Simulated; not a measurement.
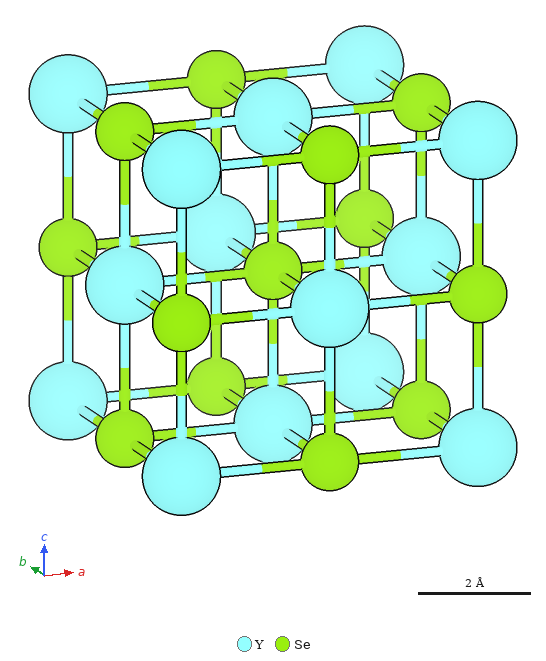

Normal modes of solid YSe, space group Fm-3m (No. 225), at the zone centre. Style: ball-and-stick. Shown: the conventional cell (4 times the calculation's cell), slightly off an axis. Lengths and directions refer to the drawn axes.

Method: DFT PBEsol, scalar-relativistic, plane waves, PAW. (plane-wave cutoff 420 eV; k-point mesh 12 × 12 × 12; occupations fermi dirac; smearing width 0.15 eV; no spin polarisation)

The frequencies depend somewhat on the k-mesh and the smearing.

### Give the spectrum at this point.

The calculation's cell holds 2 atoms, so there are 3 optical modes, in 1 level. The optical modes span T₁u. No level is unstable.

```
level  symmetry  frequency (cm⁻¹)         activity
    1       T₁u               211  infrared-active
```

The crystal is a metal, so free carriers screen the infrared response.

The displacement patterns (one member of each degenerate set):

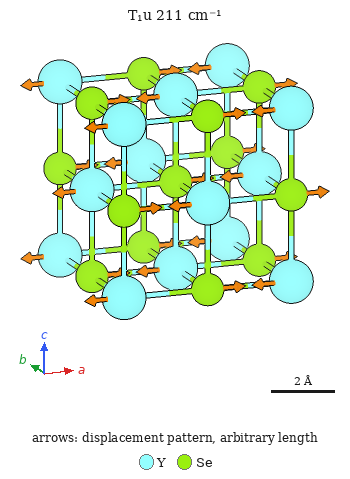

Time and hardware: a run of the PBEsol phonon calculation behind this needed 49 s of wall time on one thread of Arm Neoverse V1, with a peak memory of 0.72 GiB. The host was shared with other jobs. The program was a development build.
